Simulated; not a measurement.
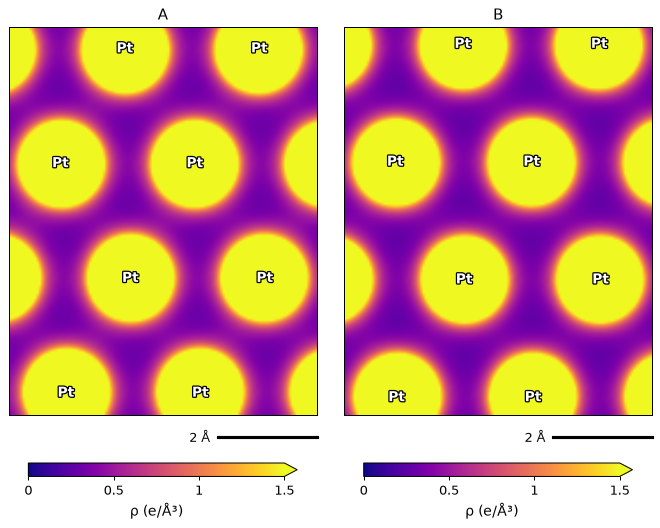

Pt. The valence pseudo-density of two cells that differ in size and shape, on the (100) plane of each (indices in the axes of the calculation cell), at one length scale and on one colour scale: B has 14.8 Å³ an atom and A 13.9.

Theory: Kohn-Sham DFT of a periodic cell, PBE, built-in PAW.

The density is the valence pseudo-density of a PAW calculation; it isn't the true density close to the nuclei.

The larger cell:

```
Pt
1.0
     0.00000    1.94129    1.96090
     1.94129    0.00000    1.96090
     1.94129    1.94129    0.00000
Pt
1
Direct
  0.00000 0.00000 0.00000
```

The smaller cell: a = 2.718 Å, b = 2.718 Å, c = 2.662 Å, α = 60.68°, β = 60.68°, γ = 58.64°.

What changes from the larger cell to the smaller?

Answer. From the larger cell to the smaller, the shortest Pt–Pt contact goes from 2.75 to 2.66 Å, and the density at its midpoint from 0.39 to 0.46 e/Å³; the pressure goes from 17 to 41 GPa.

Timing: of two timed runs behind this (PBE single point), the shorter needed 1.6 s of wall time and the longer 1.8 s, on 2 threads of Intel Xeon at 2.7 GHz. The hosts were shared with other jobs. The program was a development build.
